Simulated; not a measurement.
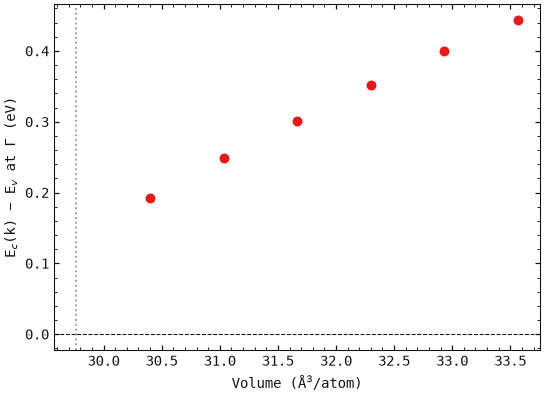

Lowest conduction level at Γ, counted from the valence-band top at Γ. One run is left out (dotted line).

System: SnTePbSe, space group R3m (No. 160), 4 atoms in the primitive cell. The cell is scaled at fixed shape and fractional positions. At 31.67 Å³/atom, a = 4.474 Å, c = 21.922 Å (hexagonal axes). Level of theory: PBE, built-in PAW, no spin polarisation, no spin-orbit coupling, 7×7×7 k mesh, 420 eV cutoff, Fermi-Dirac smearing of 0.05 eV.

| volume | Γ (eV) | pressure (GPa) |
| --- | --- | --- |
| 30.40 Å³/atom | 0.19 | 1.6 |
| 31.03 Å³/atom | 0.25 | 0.6 |
| 31.67 Å³/atom | 0.30 | −0.3 |
| 32.30 Å³/atom | 0.35 | −1.1 |
| 32.93 Å³/atom | 0.40 | −1.8 |
| 33.57 Å³/atom | 0.44 | −2.4 |

> Estimate the values at 29.77 Å³/atom.

A fit through the other points against the logarithm of the volume gives 0.14 eV at Γ (a straight line). The run itself gives 0.14 eV, within 0.01 eV of the estimate.

Spin-orbit coupling is left out, which matters for Pb, Te, Sn and Se and can close so small a gap. The cell comes from a database of computed structures, and whether it is the stable form of this composition wasn't checked. A mesh with an odd division misses points of the zone boundary, where a smaller gap can lie.

Timing: 7 timed runs behind this (PBE single point; inputs of 4 atoms) needed 7.5 to 9.5 s of wall time each (median 9 s), on 2 threads of Arm Neoverse V2. Launch command: `dft run input.yaml --threads 2 --pin off --max-ram 5120MiB --backend cpu --events-out ev --progress --plain --runs-dir out`. The hosts were shared with other jobs. The program was a development build.
